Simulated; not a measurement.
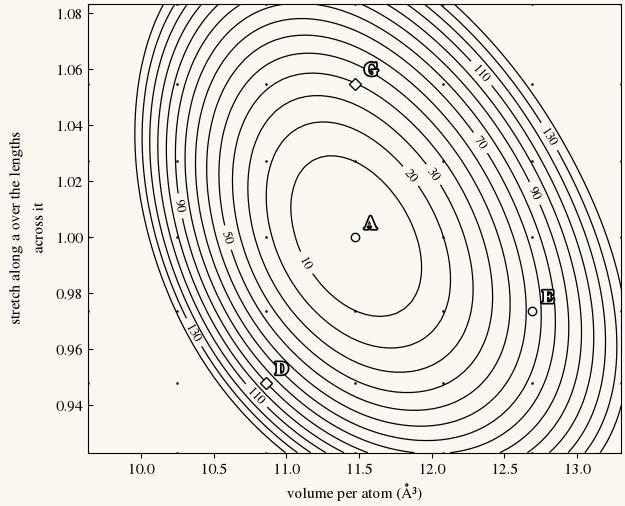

C (Cmme, No. 67; 4 atoms in the cell). 
- The energy is mapped over volume and the cell's shape.
- First axis: volume per atom. Second axis: stretch along a over the lengths across it, relative to the relaxed cell.
- Nothing is relaxed (fractional coordinates fixed).
- Grid: 7 × 7 points.
- Points are written as (first, second).
- All energies are given in meV/atom relative to the lowest grid point.
- Theory: DFT PBE, scalar-relativistic, plane waves, PAW. Settings: cutoff 520 eV, k-mesh 21×21×6 in the order of the run's cell vectors, gaussian smearing 0.15 eV, no spin polarisation.

In the figure: contour lines labelled in meV/atom (none above 140), dots at the grid points, lettered points. Between grid points the surface is interpolated.

Is A the lowest point of the computed grid?

Answer. Yes. A, at (11.47 Å³, 1.000), has the lowest energy of the grid.

What kind of point is each of A, D, E, G: minimum, saddle, maximum or slope?

Answer. A: minimum; D: on a slope; E: on a slope; G: on a slope. (In these two coordinates alone; a stationary point may lie a little off the grid point.)

Rank the lettered points by energy, lowest first.

Answer. A (0 meV/atom), G (40 meV/atom), E (64 meV/atom), D (91 meV/atom).

PAW datasets: the set soft_1.

The run behind this (4 atoms in its input) took 11 min of wall time on 2 threads of Arm Neoverse V1. The command was `dft run input.yaml --threads 2 --pin off --max-ram 4096MiB --backend cpu --events-out ev --progress --plain --runs-dir out`. The host was shared, so the time is rough. The program was a development build.
